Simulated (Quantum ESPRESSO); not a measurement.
**Energy of GaSb along an even scaling of the cell**

System: GaSb (I-4m2, 2 atoms in the cell).
Method: Kohn-Sham DFT of a periodic cell, PBEsol, GBRV 1.5 PBEsol, no spin polarisation (Quantum ESPRESSO 7.5).

The 7 runs differ only in the geometry, by an even scaling of the cell at fixed fractional positions. The structure derives from a Materials Project entry.

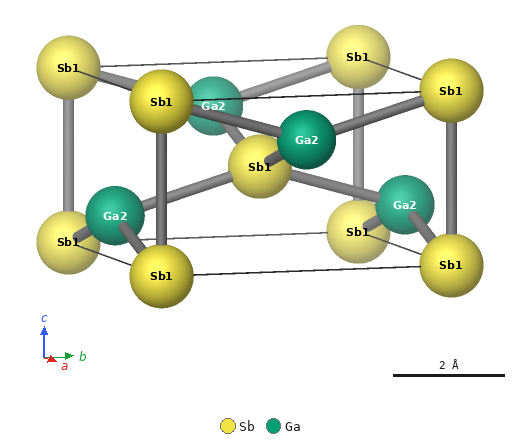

Figure 1. The structure of run 4 (ball-and-stick view of the cell 2 times as large as that of the calculation, set on its symmetry axes, seen slightly off an axis; atoms are numbered from 1 in the order of the input). An atom can appear more than once, as a periodic image.

**Input of run 4**
```
&CONTROL
  calculation = 'scf'
  prefix = 'pwscf'
  outdir = './tmp'
  pseudo_dir = './pseudo'
  tstress = .true.
  disk_io = 'nowf'
/
&SYSTEM
  ibrav = 0
  nat = 2
  ntyp = 2
  ecutwfc = 56
  ecutrho = 448
  nbnd = 25
  occupations = 'smearing'
  smearing = 'fd'
  degauss = 0.00367493
/
&ELECTRONS
  conv_thr = 4d-10
  electron_maxstep = 120
  mixing_beta = 0.5
/
ATOMIC_SPECIES
Sb   121.7600 sb_pbesol_v1.4.uspp.F.UPF
Ga    69.7230 ga_pbesol_v1.4.uspp.F.UPF
CELL_PARAMETERS angstrom
  -2.7534340000    2.7534340000    1.5907070000
   2.7534340000   -2.7534340000    1.5907070000
   2.7534340000    2.7534340000   -1.5907070000
ATOMIC_POSITIONS crystal
Sb     0.0000000000    0.0000000000    0.0000000000
Ga     0.7500000000    0.2500000000    0.5000000000
K_POINTS automatic
10 10 10 0 0 0
```

Command:
```bash
OMP_NUM_THREADS=1 mpirun -n 2 pw.x -nk 2 -in pw.in > pw.out
```

Run 5 differs from it as follows:
```diff
-  -2.7534340000    2.7534340000    1.5907070000
-   2.7534340000   -2.7534340000    1.5907070000
-   2.7534340000    2.7534340000   -1.5907070000
+  -2.7716691937    2.7716691937    1.6012417905
+   2.7716691937   -2.7716691937    1.6012417905
+   2.7716691937    2.7716691937   -1.6012417905
```

**Results, with one run withheld**

```tsv
run	volume per atom (Å³)	free energy per atom, from the lowest run given (meV)	pressure (GPa)
1	22.672	0.02	0.62
2	23.155	0.00	−0.67
3	23.637	3.64	−1.78
4	24.120	10.54	−2.84
5	24.602	?	?
6	25.084	32.65	−4.54
7	25.567	47.26	−5.24
```

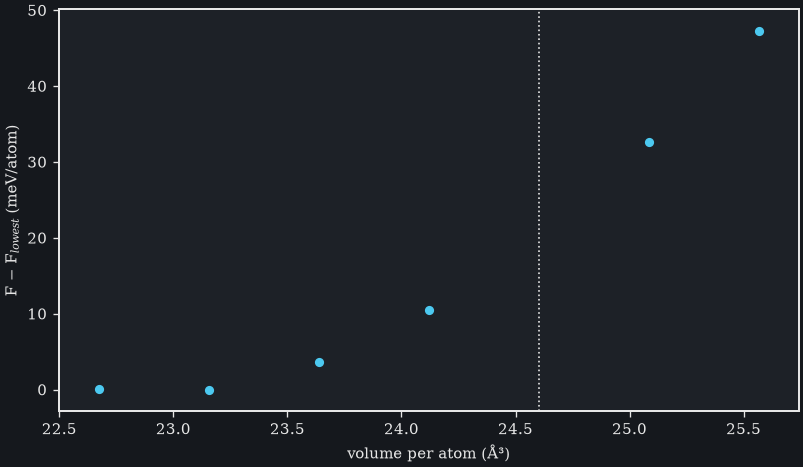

Figure 2. Free energy per atom of the runs given; the dotted line marks run 5.

What should run 5 give?

A cubic polynomial in V^(−2/3) (the Birch–Murnaghan form), fitted to the 6 runs given, misses them by at most 0.01 meV per atom. With x = V^(−2/3) − 0.12018 Å⁻², it reads F = 8.5818 − 4773.3 x + 6.2151e+05 x² + 1.8915e+06 x³ (meV per atom). At run 5 it gives 20.32 meV per atom, and the run itself gives 20.31. The slope of the fit gives a pressure −dF/dV of −3.69 GPa there, and the run prints −3.74 GPa. The fit has its minimum at 22.914 Å³ per atom, where V d²F/dV² gives 61.4 GPa. Cell shape and fractional positions are held, so this is the stiffness under even scaling; the relaxed bulk modulus wasn't computed.

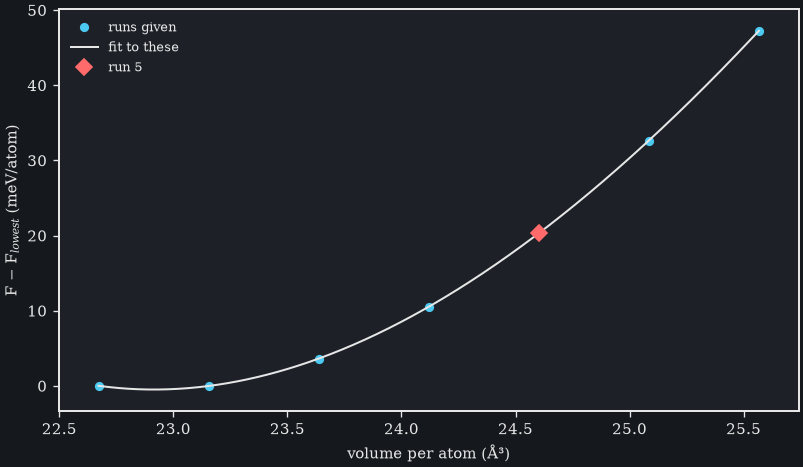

Figure 3. The fit and the withheld run.

**Some lines of the output (run 5)**
```
[...]
     total energy              =    -599.89424272 Ry
     total energy              =    -599.39004505 Ry
     total energy              =    -599.60642328 Ry
     total energy              =    -599.57175540 Ry
     total energy              =    -599.59104162 Ry
     total energy              =    -599.59107724 Ry
     total energy              =    -599.59109232 Ry
     total energy              =    -599.59109359 Ry
     total energy              =    -599.59109361 Ry
     the Fermi energy is    10.1139 ev
!    total energy              =    -599.59109361 Ry
     The total energy is F=E-TS. E is the sum of the following terms:
     Computing stress (Cartesian axis) and pressure
          total   stress  (Ry/bohr**3)                   (kbar)     P=      -37.40
```

Time and hardware: 7 timed runs behind this (PBEsol single point; inputs of 2 atoms) needed 40 to 45 s of wall time each (median 43 s), on 2 MPI ranks of Intel Xeon 6975P-C (Granite Rapids). The hosts were shared, so the times are rough.
